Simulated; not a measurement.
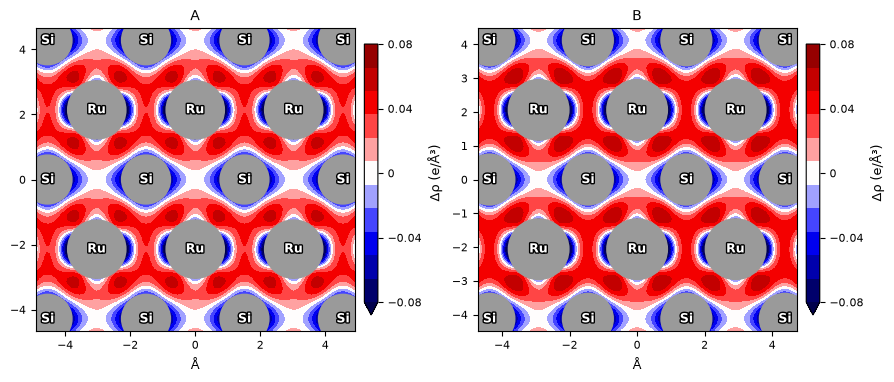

SiRu: deformation density on the (11̄0) plane of the conventional cell at two volumes, with the same fractional coordinates and one colour scale. Grey discs cover the cores.

Space group Pm-3m. The cell comes from a database of computed structures, not from a measurement.

Level of theory: DFT PBE, scalar-relativistic, plane waves, PAW.

### How do the two volumes compare, and how does the bonding charge respond?

A is the larger cell: A has 112 % of the volume of B.
From B to A, Ru–Si goes from 2.53 to 2.62 Å, and Δρ at its midpoint from +0.06 to +0.05 e/Å³.
From B to A, Ru–Ru goes from 2.92 to 3.03 Å, and Δρ at its midpoint from +0.041 to +0.036 e/Å³.
The pressure is 5 GPa in B and −19 GPa in A.
The rearranged charge is 0.23 e an atom in B and 0.23 e in A.

Cost: of two timed runs behind this (inputs of 2 atoms), the shorter needed 21 s of wall time and the longer 24 s, on one thread of Arm Neoverse N1. The hosts were shared with other jobs. The program was a development build.
